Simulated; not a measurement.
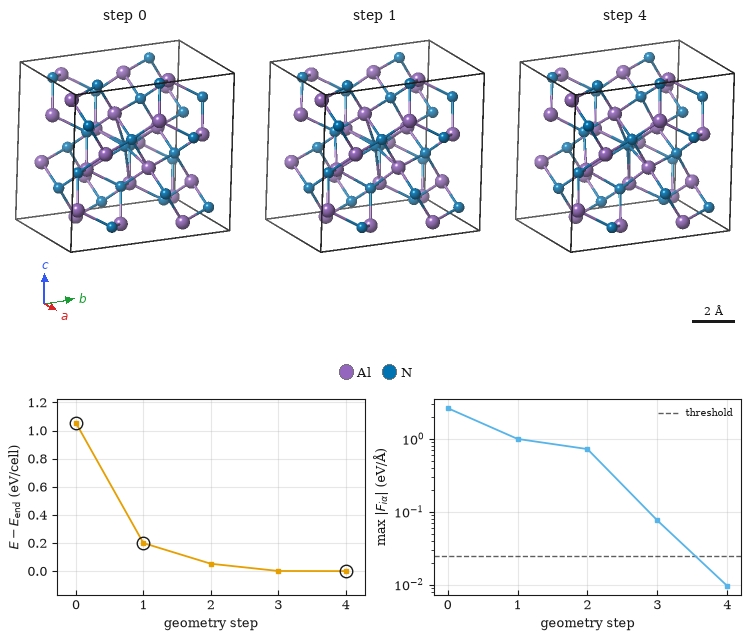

Frames of a relaxation of a defect cell of composition Al₂₄N₂₅, marked on the history of the run. The picture is a ball-and-stick view of the cell of the calculation (origin shifted), seen from a free direction.

Case: N interstitial, charge +0, atoms relaxed at the host's cell.

Theory: DFT PBE, scalar-relativistic, plane waves, PAW. Set-up: plane-wave cutoff 420 eV; k-point mesh 3 × 3 × 3; occupations gaussian; smearing width 0.01 eV; collinear spin; atoms relaxed in a fixed cell; force threshold 0.025 eV/Å; at most 45 steps.

### What happens along the run?

The energy falls by 1.054 eV per cell of the calculation in 4 geometry steps. Largest force component: 2.7 eV/Å at the start, 0.0096 eV/Å at the end. An N atom moves most: 0.18 Å along [1 1 1]. By element the largest moves are N 0.18 Å, Al 0.09 Å. The cell stays as it was. Near-neighbour distances that change, for instance: Al–N 2.323 → 2.460 Å, Al–N 2.090 → 1.982 Å, Al–N 1.915 → 2.008 Å, Al–N 1.902 → 1.951 Å. Bond angles that change, for instance: N–Al–N 59.9° → 67.5°, N–Al–N 110.7° → 117.1°, Al–N–Al 110.7° → 104.7°. The run took 93 s on 4 threads of Intel(R) Xeon(R) Gold 6455B (Sapphire Rapids) (shared host), peak memory 2 GiB. From step 0 to 1: N atoms move most (0.10 Å), energy −0.855 eV per cell of the calculation. From step 1 to 4: an N atom moves most (0.16 Å), energy −0.200 eV per cell of the calculation.

| step | E − E(0), meV/atom | largest force component, eV/Å |
| --- | --- | --- |
| 0 | 0.00 | 2.6529 |
| 1 | -17.44 | 1.0006 |
| 2 | -20.45 | 0.7257 |
| 3 | -21.50 | 0.0760 |
| 4 | -21.52 | 0.0096 |

Limits of the set-up: the periodic images lie only 8.0 Å apart, so the values are limited by the cell's size.
